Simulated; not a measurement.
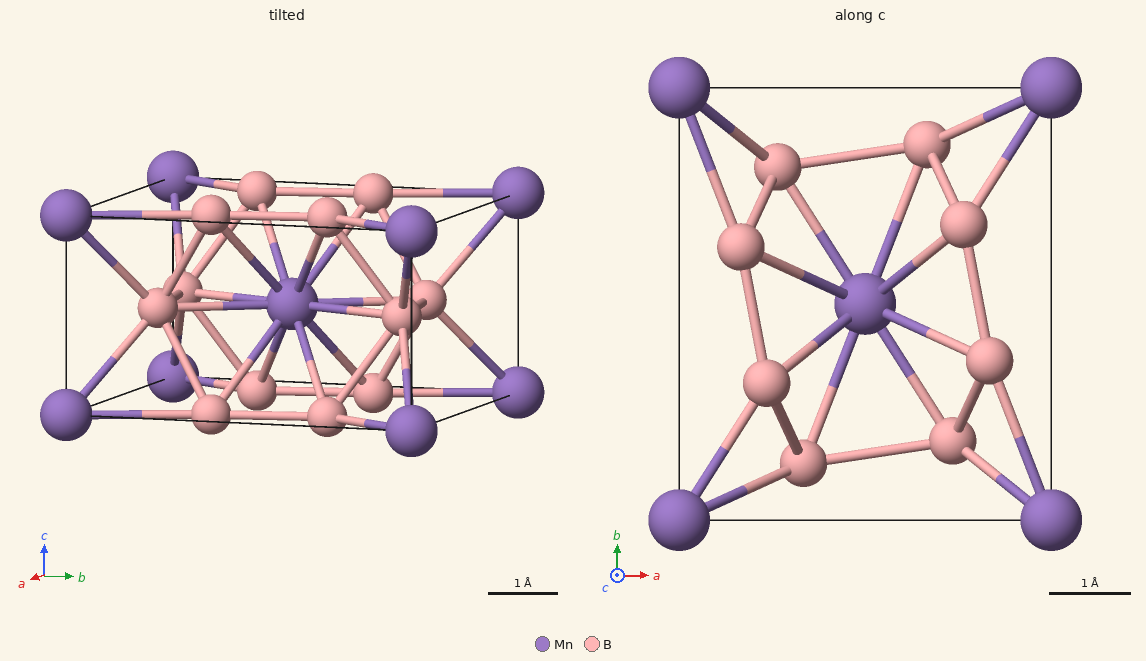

We look at a ball-and-stick model of the crystal slightly off an axis and along the c axis. Thin lines show the conventional unit cell, with boundary atoms drawn in all their periodic places. Cell: a = 4.61 Å, b = 5.36 Å, c = 2.94 Å, α = 90.00°, β = 90.00°, γ = 90.00°.

It derives from a structure listed in the Materials Project. Earlier steps of the study, as a rule a relaxation of our own, may have changed the cell and positions, so they can lie some per cent off the listed ones. It went into a calculation with the program.

**Explain the picture.**

Its composition is MnB4. The symmetry is that of Pnnm (No. 58), on a primitive orthorhombic lattice. One cell contains 2 Mn, 8 B, 10 atoms in all. Mn bonds to twelve B at about 2.0 to 2.2 Å. The coordination shell of B holds four B and three Mn (about 1.7 to 1.9 Å to B, 2.0 to 2.2 Å to Mn). Some metal-metal contacts may not be counted. The bonds build a three-dimensional framework.

Theory: DFT PBE, scalar-relativistic, plane waves, PAW. Numerical settings: 420 eV cutoff, the zone sampled with 8×8×12 points, Gaussian smearing of 0.1 eV, collinear spins.

**Which atoms carry magnetic moments in this run, and how do they order?**

The state reached is ferromagnetic. Sizes: Mn 0.5 μB; net moment 1.2 μB in the run's cell of 10 atoms.

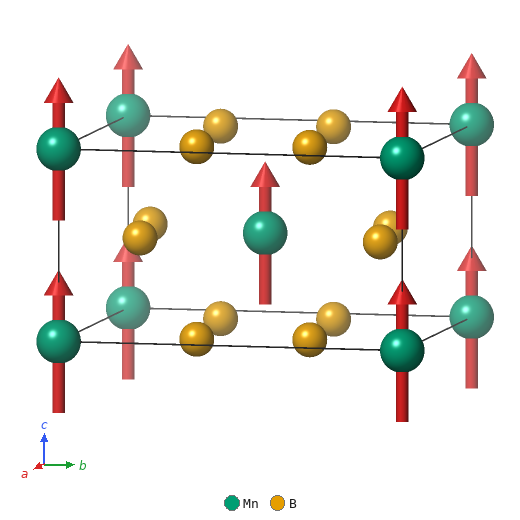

Site moments above 0.25 μB as arrows, small induced ones on non-metal atoms left out (red along the largest or up, blue against, purple across). The run's cell of 10 atoms is drawn.

**What is the band gap, if any?**

No gap: in this calculation bands cross the Fermi level.

**State the Bader charges by element.**

Mn +0.69 e; B -0.25 to -0.09 e.

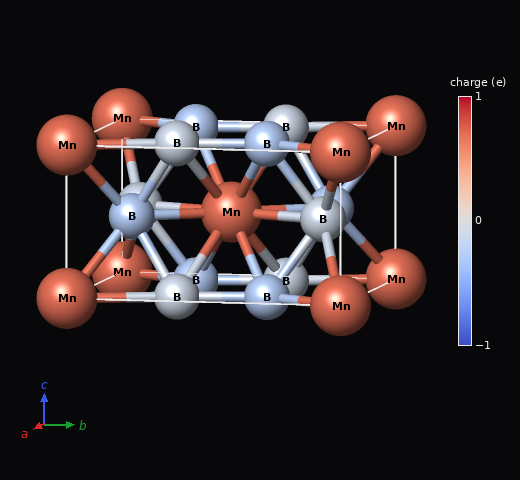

The atoms coloured by those charges. The run's cell of 10 atoms is drawn.

**Is this an equilibrium geometry for the method given?**

Yes. All forces vanish to within 0.01 eV/Å. The pressure is 0.0 GPa, close to zero.

Cost: a run of the calculation behind this (10 atoms in its input, 2 SCF iterations) needed 5.1 min of wall time on one thread of Arm Neoverse V2, with a peak memory of 1.1 GiB. Launch command: `dft run input.yaml --threads 1 --pin off --max-ram 2560MiB --backend cpu --events-out ev --progress --plain --runs-dir out`. The host was shared, and the program was a development build.
